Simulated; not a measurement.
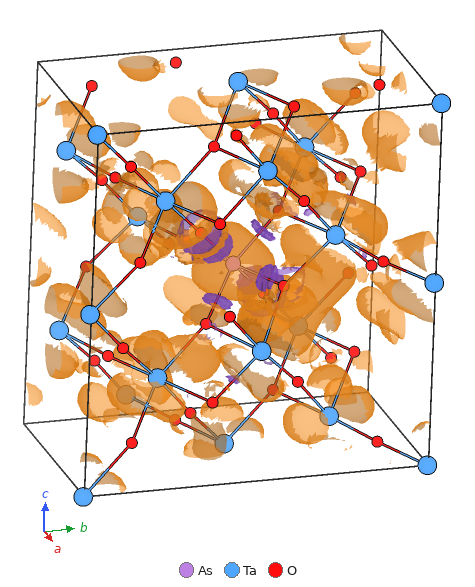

As on a tantalum site in Ta2O5 (56-site supercell, charge −1 at the neutral defect's positions). Change of density from the neutral defect, for each electron added, positive where density is gained: orange surfaces at +0.003 and purple ones at −0.003 1/Å³, in the supercell (defect at the centre) seen slightly off an axis (the regions close to the nuclei are left out). Cores are masked to 0.8 Å (As), 1.0 Å (Ta) and 0.6 Å (O).

Host space group P2/m; k mesh 2×1×1, Gaussian smearing of 0.05 eV; spin-polarised; the charge is compensated by a uniform background, with no correction for the cell's size. The host cell comes from a database of computed structures, not from a measurement. Periodic copies of the defect are only 7.9 Å apart, so its states may overlap. The defect started at one place with small seeded moments; other sites and spin states weren't tried.

Theory: DFT PBE, scalar-relativistic, plane waves, PAW.

Core electrons are frozen (PAW), so the fields are smoothed inside the atomic spheres.

> Where does the charge come from or go?

The map is the change of the whole density, so it holds the host's screening as well as the carrier: about 10 % of it stands above the even share that like atoms far from the site hold, and about 15 % lies on the seven atoms within 2.1 Å of the site, out of 56. Shares are sums over atomic cells sized by the Bader volumes. The moment goes from 0.0 to 0.5 μB; a value that isn't whole means levels partly filled under the smearing. The charged cell has no gap at its Fermi level and the moment changes by less than the charge: the charge is exchanged largely with partly filled bands or levels, so in this small cell it isn't a clean charge state of the defect, whatever the isolated defect does.

Run times: 3.7 min (charged defect), 10 s (perfect supercell) and 2.9 min (neutral defect), on 8 threads of Arm Neoverse N1, on a shared host.
